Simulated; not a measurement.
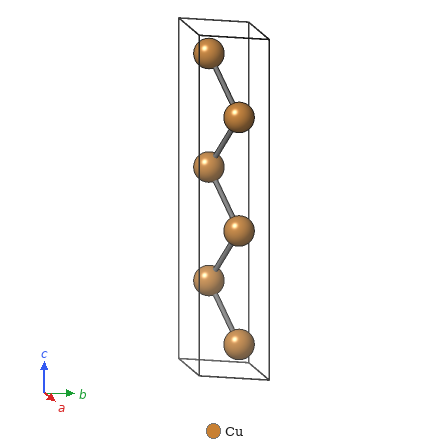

System: Cu, space group P6_3/mmc (No. 194). The picture shows the cell.

Starting cell:
```
CELL_PARAMETERS angstrom
-2.56801 0.00000 0.00000
-1.28401 -2.22396 0.00000
0.00000 0.00000 12.58058
ATOMIC_POSITIONS crystal
Cu 0.33333 0.33333 0.91668
Cu 0.33333 0.33333 0.25002
Cu 0.33333 0.33333 0.58335
Cu 0.66667 0.66667 0.08335
Cu 0.66667 0.66667 0.41668
Cu 0.66667 0.66667 0.75002
```

Calculation: rigid opening of a crystal across a plane by lengthening cell vector c along the normal, one cut a cell, unrelaxed, by plane-wave density functional theory with PAW datasets, free energies less that of the undisturbed cell; scalar-relativistic. Level: PBE, no spin polarisation.

wave cutoff 420 eV; k mesh 26×26×5; occupations Gaussian; smearing width 0.15 eV; k shift (0, 0, 0) (mesh steps); start relaxed; height of the cut 0 (fraction of cell vector c).

What does the calculation give for the separation energy against opening? The opening takes the values −0.30, −0.15, 0.00, 0.25, 0.50, 0.75, 1.00, 1.50, 2.00, 3.00, 6.00 Å.

The energy levels off at about 2640 mJ/m², the work of separating the two rigid halves, or 1320 mJ/m² for each new face on average. The energy rises on both sides of the starting structure, which is therefore the lowest of these points. The separation energy is 723.3 mJ/m² at opening −0.30 Å and 2635.1 mJ/m² at 6.00 Å; the lowest computed point is at opening 0.00 Å (0.0 mJ/m²), in a single well. The greatest sampled traction is 19.5 GPa.

```
opening (Å)  separation energy (mJ/m²)
      -0.30                      723.3
      -0.15                      153.6
       0.00                        0.0
       0.25                      232.0
       0.50                      692.0
       0.75                     1163.4
       1.00                     1565.4
       1.50                     2112.6
       2.00                     2401.1
       3.00                     2597.9
       6.00                     2635.1
```

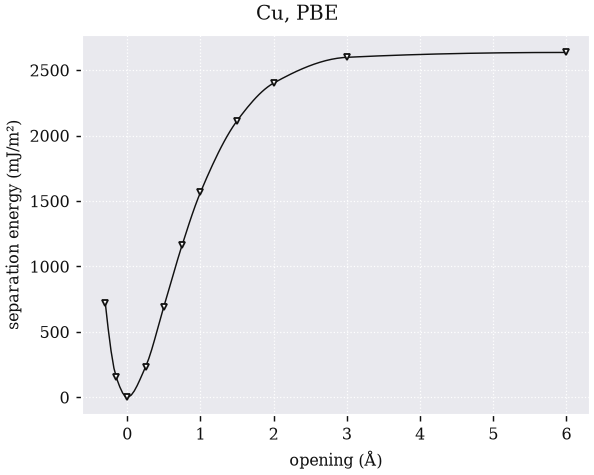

Timing: 11 of the runs behind this (PBE single point; inputs of 6 atoms) took 27 to 83 s of wall time each (median 57 s), on 2 threads of Arm Neoverse V1. Launch command: `dft run input.yaml --threads 2 --pin off --max-ram 5120MiB --backend cpu --events-out ev --progress --plain --runs-dir out`. The hosts were shared, and the program was a development build.
